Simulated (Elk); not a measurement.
## Run report: CoO, field-gradient calculation (part 1 of 2)

System: CoO (I4/mmm, 2 atoms in the cell).
Method: DFT, PBE, all-electron APW+lo, Dirac cores, scalar-relativistic bands, spin-polarised (Elk 11.2.3 (patched build)).

The structure derives from an entry of the Crystallography Open Database. The run did not end well. It belongs to a series of runs on one base structure; here: linear mixing, beta0 = 0.8.

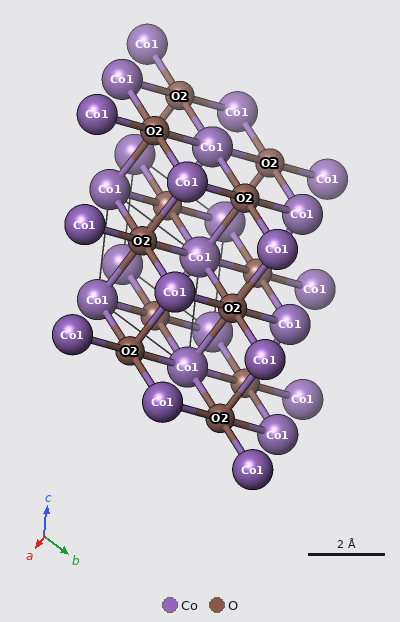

Fig. 1: The input geometry (ball-and-stick view of the cell of the calculation, repeated 2 × 2 × 2, seen slightly off an axis; atoms are numbered from 1 in the order of the input).

## Input file (elk.in)
```
tasks
  0
  110
  115
  15

xctype
  20

rgkmax
  8.0

gmaxvr
  16.0

lmaxapw
  10

lmaxo
  7

lmaxi
  3

nrmtscf
  2.0

nempty
  8

epspot
  1e-06

epsengy
  1e-05

maxscl
  60

hmaxvr
  6.0

lradstp
  4

swidth
  0.003

mixtype
  0

beta0
  0.8

reducebf
  0.5

spinpol
  .true.

tforce
  .true.

sppath
  './'

avec
  -2.84970728487 2.84970728487 3.98212529089
  2.84970728487 -2.84970728487 3.98212529089
  2.84970728487 2.84970728487 -3.98212529089

atoms
  2
  'Co.in'
  1
  0.000000000000 0.000000000000 0.000000000000   0.000 0.000 -0.500
  'O.in'
  1
  0.500000000000 0.500000000000 0.000000000000   0.000 0.000 0.000

ngridk
  13 13 13
```

## Species file Co.in
```
 'Co'                                       : spsymb
 'cobalt'                                   : spname
  -27.0000                                  : spzn
   107428.6517                              : spmass
  0.384900E-06    2.0800    45.5133    500    : rminsp, rmt, rmaxsp, nrmt
  10                                        : nstsp
   1   0   1   2.00000  T                   : nsp, lsp, ksp, occsp, spcore
   2   0   1   2.00000  T
   2   1   1   2.00000  T
   2   1   2   4.00000  T
   3   0   1   2.00000  T
   3   1   1   2.00000  F
   3   1   2   4.00000  F
   3   2   2   4.00000  F
   3   2   3   3.00000  F
   4   0   1   2.00000  F
   1                                        : apword
    0.1500   0  F                           : apwe0, apwdm, apwve
   0                                        : nlx
   5                                        : nlorb
   0   2                                    : lorbl, lorbord
    0.1500   0  F                           : lorbe0, lorbdm, lorbve
    0.1500   1  F
   1   2                                    : lorbl, lorbord
    0.1500   0  F                           : lorbe0, lorbdm, lorbve
    0.1500   1  F
   2   2                                    : lorbl, lorbord
    0.1500   0  F                           : lorbe0, lorbdm, lorbve
    0.1500   1  F
   1   2                                    : lorbl, lorbord
    0.1500   0  F                           : lorbe0, lorbdm, lorbve
   -2.3834   0  T
   2   2                                    : lorbl, lorbord
    0.1500   0  F                           : lorbe0, lorbdm, lorbve
   -0.3072   0  T
```

## Species file O.in
```
 'O'                                        : spsymb
 'oxygen'                                   : spname
  -8.00000                                  : spzn
   29165.12205                              : spmass
  0.707107E-06    1.5600    30.4661    300    : rminsp, rmt, rmaxsp, nrmt
   4                                        : nstsp
   1   0   1   2.00000  T                   : nsp, lsp, ksp, occsp, spcore
   2   0   1   2.00000  F
   2   1   1   2.00000  F
   2   1   2   2.00000  F
   1                                        : apword
    0.1500   0  F                           : apwe0, apwdm, apwve
   0                                        : nlx
   3                                        : nlorb
   0   2                                    : lorbl, lorbord
    0.1500   0  F                           : lorbe0, lorbdm, lorbve
    0.1500   1  F
   1   2                                    : lorbl, lorbord
    0.1500   0  F                           : lorbe0, lorbdm, lorbve
    0.1500   1  F
   0   2                                    : lorbl, lorbord
    0.1500   0  F                           : lorbe0, lorbdm, lorbve
   -0.8727   0  T
```

## Standard output
```
┌─────────────────────────────────┐
│ Elk code version 11.2.3 started │
└─────────────────────────────────┘

┌──────────────────┐
│ Current task : 0 │
└──────────────────┘

Warning(init1): few empty states an atom for a second variation :    8.000000000
 they are its basis, with spin, DFT+U, afieldc (12 by default), in Hartree-Fock and RDMFT; 30 and more for pressures

Warning(linengy): could not find 1 linearisation energies in s.c. loop 4

Warning(linengy): could not find 2 linearisation energies in s.c. loop 5

Warning(rhonorm): total charge density incorrect for s.c. loop 5
 Calculated :    34.89875142
 Required   :    35.00000000

Warning(linengy): could not find 3 linearisation energies in s.c. loop 6

Warning(linengy): could not find 3 linearisation energies in s.c. loop 8

Warning(linengy): could not find 1 linearisation energies in s.c. loop 10

Warning(linengy): could not find 2 linearisation energies in s.c. loop 11

Warning(rhonorm): total charge density incorrect for s.c. loop 11
 Calculated :    34.91137979
 Required   :    35.00000000

Warning(linengy): could not find 3 linearisation energies in s.c. loop 12

Warning(linengy): could not find 3 linearisation energies in s.c. loop 14

Warning(linengy): could not find 1 linearisation energies in s.c. loop 16

Warning(linengy): could not find 2 linearisation energies in s.c. loop 17

Warning(rhonorm): total charge density incorrect for s.c. loop 17
 Calculated :    34.91178963
 Required   :    35.00000000

Warning(linengy): could not find 3 linearisation energies in s.c. loop 18

Warning(linengy): could not find 3 linearisation energies in s.c. loop 20

Warning(linengy): could not find 1 linearisation energies in s.c. loop 22

Warning(linengy): could not find 2 linearisation energies in s.c. loop 23

Warning(rhonorm): total charge density incorrect for s.c. loop 23
 Calculated :    34.91181550
 Required   :    35.00000000

Warning(linengy): could not find 3 linearisation energies in s.c. loop 24

Warning(linengy): could not find 3 linearisation energies in s.c. loop 26

Warning(linengy): could not find 1 linearisation energies in s.c. loop 28

Warning(linengy): could not find 2 linearisation energies in s.c. loop 29

Warning(rhonorm): total charge density incorrect for s.c. loop 29
 Calculated :    34.91181715
 Required   :    35.00000000

Warning(linengy): could not find 3 linearisation energies in s.c. loop 30

Warning(linengy): could not find 3 linearisation energies in s.c. loop 32

Warning(linengy): could not find 1 linearisation energies in s.c. loop 34

Warning(linengy): could not find 2 linearisation energies in s.c. loop 35

Warning(rhonorm): total charge density incorrect for s.c. loop 35
 Calculated :    34.91181726
 Required   :    35.00000000

Warning(linengy): could not find 3 linearisation energies in s.c. loop 36

Warning(linengy): could not find 3 linearisation energies in s.c. loop 38

Warning(linengy): could not find 1 linearisation energies in s.c. loop 40

Warning(linengy): could not find 2 linearisation energies in s.c. loop 41

Warning(rhonorm): total charge density incorrect for s.c. loop 41
 Calculated :    34.91181726
 Required   :    35.00000000

Warning(linengy): could not find 3 linearisation energies in s.c. loop 42

Warning(linengy): could not find 3 linearisation energies in s.c. loop 44

Warning(linengy): could not find 1 linearisation energies in s.c. loop 46

Warning(linengy): could not find 2 linearisation energies in s.c. loop 47

Warning(rhonorm): total charge density incorrect for s.c. loop 47
 Calculated :    34.91181726
 Required   :    35.00000000

Warning(linengy): could not find 3 linearisation energies in s.c. loop 48

Warning(linengy): could not find 3 linearisation energies in s.c. loop 50

Warning(linengy): could not find 1 linearisation energies in s.c. loop 52

Warning(linengy): could not find 2 linearisation energies in s.c. loop 53

Warning(rhonorm): total charge density incorrect for s.c. loop 53
 Calculated :    34.91181726
 Required   :    35.00000000

Warning(linengy): could not find 3 linearisation energies in s.c. loop 54

Warning(linengy): could not find 3 linearisation energies in s.c. loop 56

Warning(linengy): could not find 1 linearisation energies in s.c. loop 58

Warning(linengy): could not find 2 linearisation energies in s.c. loop 59

Warning(rhonorm): total charge density incorrect for s.c. loop 59
 Calculated :    34.91181726
 Required   :    35.00000000

Warning(gndstate): failed to reach self-consistency after 60 loops

Warning(linengy): could not find 3 linearisation energies in s.c. loop 60

Warning(gndstate): core states of species 1 leak from the muffin-tin :   0.1201947104E-03

Warning(wrtlin): forces by the species files' one radial function for each l
 from d on can be 45 meV/Angstrom off; nxlo 2 with lorbcnd mends it

Warning(wrtlin): the occupied levels lie far from the species files' linearisation
 energy, as in boxes, molecules and slabs, so that totals stand high :   0.3965562911
 autolinengy with lorbcnd and nxlo 2 mends most of it

Warning(gndstate): a run that a magnetic field began ends without a moment :   0.1448560433E-12
 a state with one may lie lower: start from a stronger field (bfieldc or bfcmt of 10)

Warning(gndstate): more electrons lie deep than the shells out of the core hold :   10.0000       8.00000
 a core state is in the basis a second time and filled: fewer local orbitals, or windows (occwin)

Warning(gndstate): forces or DFT+U at lmaxo under 8 : 7
 silicon's forces are 2 per cent off at 6: type lmaxo 8 and lmaxapw 10

Warning(gndstate): forces can be off the total's slope: 2 to 8 per cent in diamond at rgkmax 7
 and under, 4e-4 Ha/bohr in iron by PBE: check them with a larger rgkmax

┌────────────────────┐
│ Current task : 110 │
└────────────────────┘

Warning(init1): few empty states an atom for a second variation :    8.000000000
 they are its basis, with spin, DFT+U, afieldc (12 by default), in Hartree-Fock and RDMFT; 30 and more for pressures

Warning(rhonorm): total charge density incorrect for s.c. loop 1
 Calculated :    36.45388400
 Required   :    35.00000000

Info(mossbauer):
 Mossbauer parameters written to MOSSBAUER.OUT

┌────────────────────┐
│ Current task : 115 │
└────────────────────┘

Info(writeefg): electric field gradient written to EFG.OUT

┌───────────────────┐
│ Current task : 15 │
└───────────────────┘

Warning(init1): few empty states an atom for a second variation :    8.000000000
 they are its basis, with spin, DFT+U, afieldc (12 by default), in Hartree-Fock and RDMFT; 30 and more for pressures

Info(writelsj):
 muffin-tin L, S and J expectation values written to LSJ.OUT

┌──────────────────┐
│ Elk code stopped │
└──────────────────┘
```

## INFO.OUT (set-up, first and last loops)
```
┌─────────────────────────┐
│ Elk code version 11.2.3 │
└─────────────────────────┘

All units are atomic (Hartree, Bohr, etc.)

┌─────────────────────────────────────────────────┐
│ Ground-state run starting from atomic densities │
└─────────────────────────────────────────────────┘

Lattice vectors :
  -2.849707285       2.849707285       3.982125291
   2.849707285      -2.849707285       3.982125291
   2.849707285       2.849707285      -3.982125291

Reciprocal lattice vectors :
  0.3253074554E-16   1.102426439      0.7889236084
   1.102426439      0.3253074554E-16  0.7889236084
   1.102426439       1.102426439      0.1112814994E-16

Unit cell volume      :    129.3526757
Brillouin zone volume :    1.917627231

Muffin-tin inner radius fraction :   0.1000000000E-01

Nuclei treated as point charges

Species : 1 (Co)
 parameters loaded from : Co.in
 name : cobalt
 nuclear charge    :   -27.00000000
 electronic charge :    27.00000000
 atomic mass :    107428.6517
 muffin-tin radius :    2.080000000
 number of radial points in muffin-tin :    997
 inner part over the whole radius :   0.9871743816E-02
 number on inner part of muffin-tin    :    713
 approximate nuclear radius :   0.7243775530E-04
 number of mesh points to nuclear radius :    366
 atomic positions (lattice), magnetic fields (Cartesian) :
  1 :   0.00000000  0.00000000  0.00000000    0.00000000  0.00000000 -0.50000000

Species : 2 (O)
 parameters loaded from : O.in
 name : oxygen
 nuclear charge    :   -8.000000000
 electronic charge :    8.000000000
 atomic mass :    29165.12205
 muffin-tin radius :    1.560000000
 number of radial points in muffin-tin :    597
 inner part over the whole radius :   0.9845111377E-02
 number on inner part of muffin-tin    :    417
 approximate nuclear radius :   0.5115538663E-04
 number of mesh points to nuclear radius :    195
 atomic positions (lattice), magnetic fields (Cartesian) :
  1 :   0.50000000  0.50000000  0.00000000    0.00000000  0.00000000  0.00000000

Total number of atoms per unit cell :    2
Total muffin-tin volume :    53.59694459
 ratio of muffin-tin to unit cell volume :   0.4143473978

Spin treatment :
 spin-polarised
 global magnetic field (Cartesian) :    0.000000000       0.000000000       0.000000000
 collinear magnetisation in z-direction

Number of Bravais lattice symmetries :   16
Number of crystal symmetries         :   16
Crystal has inversion symmetry
Real symmetric eigensolver will be used

k-point grid :     13    13    13
k-point offset :    0.000000000       0.000000000       0.000000000
k-point set is reduced with full crystal symmetry group
Total number of k-points :      196

Muffin-tin radius times maximum |G+k| :    8.000000000
 using average radius
Maximum |G+k| for APW functions       :    4.395604396
Maximum (1/2)|G+k|²                   :    9.660669001
Maximum |G| for potential and density :    16.00000000
Constant for pseudocharge density :    8
 order of it for each species :   15  15
 order of it for pair densities of each species (exact exchange by exxq0 0: 16) :   15   9
Radial integration step length :    4

G-vector grid sizes :     30    30    30
Number of G-vectors :     8985

Maximum angular momentum used for
 APW functions            :   10
 outer part of muffin-tin :    7
 inner part of muffin-tin :    3

Total nuclear charge    :   -35.00000000
Total core charge       :    14.00000000
Total valence charge    :    21.00000000
Total excess charge     :    0.000000000
Total electronic charge :    35.00000000

Effective Wigner radius, rₛ :   0.9591199423

Number of empty states         :     16
Total number of valence states :     54
Total number of core states    :     14

Third-order local-orbitals added for an l without core states : T
Total number of local-orbitals :     30

Exchange-correlation functional :     20     0     0
 Perdew-Burke-Ernzerhof, Phys. Rev. Lett. 77, 3865 (1996)
 gradient requirement :    1
 generalised gradient approximation (GGA)

Smearing type :    3
 Fermi-Dirac
Smearing width :   0.3000000000E-02
Effective electronic temperature (K) :    947.3250744

Mixing type :    0
 Linear mixing

Kohn-Sham potential initialised from atomic data

┌──────────────────────────────┐
│ Self-consistent loop started │
└──────────────────────────────┘

┌─────────────────┐
│ Loop number : 1 │
└─────────────────┘

Energies :
 Fermi                       :     0.18978876266671
 sum of occupied eigenvalues :     -845.74240806088
 electron kinetic            :      1486.6340446603
 core electron kinetic       :      1336.5428754405
 Coulomb                     :     -2890.1769312528
 Coulomb potential           :     -2242.9754104454
 nuclear-nuclear             :     -255.75460950219
 electron-nuclear            :     -3033.6843526357
 Hartree                     :      399.26203088507
 Madelung                    :     -1768.6892260302
 xc potential                :     -89.229673443922
 xc effective B-field        :    -0.16933064624021
 external B-field            :      0.0000000000000
 exchange                    :     -66.838800730382
 correlation                 :     -1.5311653599666
 electron entropic           :    -0.28114865036423E-02
 total energy                :     -1471.9156641694
 (external B-field energy excluded from total)

Density of states at Fermi energy :    98.17732666
 (states/Hartree/unit cell)

Estimated indirect band gap :   0.7701810841E-04
 from k-point 177 to k-point 100
Estimated direct band gap   :   0.9041884777E-03
 at k-point 3

Charges :
 core                        :    14.00000000
 valence                     :    21.00000000
 interstitial                :    2.657676654
 muffin-tins (core leakage)
  species : 1 (Co)
   atom 1                    :    24.97954422     (  0.2369816306E-02)
  species : 2 (O)
   atom 1                    :    7.362779121     ( -0.1393105999E-06)
 total in muffin-tins        :    32.34232335
 total calculated charge     :    34.99720550
 total charge                :    35.00000000
 error                       :   0.2794499075E-02

Moments :
 interstitial                :   0.5866838877E-01
 muffin-tins
  species : 1 (Co)
   atom 1                    :    2.767250788
  species : 2 (O)
   atom 1                    :   0.1742266682
 total in muffin-tins        :    2.941477456
 total moment                :    3.000145845

┌─────────────────┐
│ Loop number : 2 │
└─────────────────┘
```

Time and hardware: the Elk run behind this (2 atoms in its input) lasted 10 min of wall time on one thread (processor not recorded).
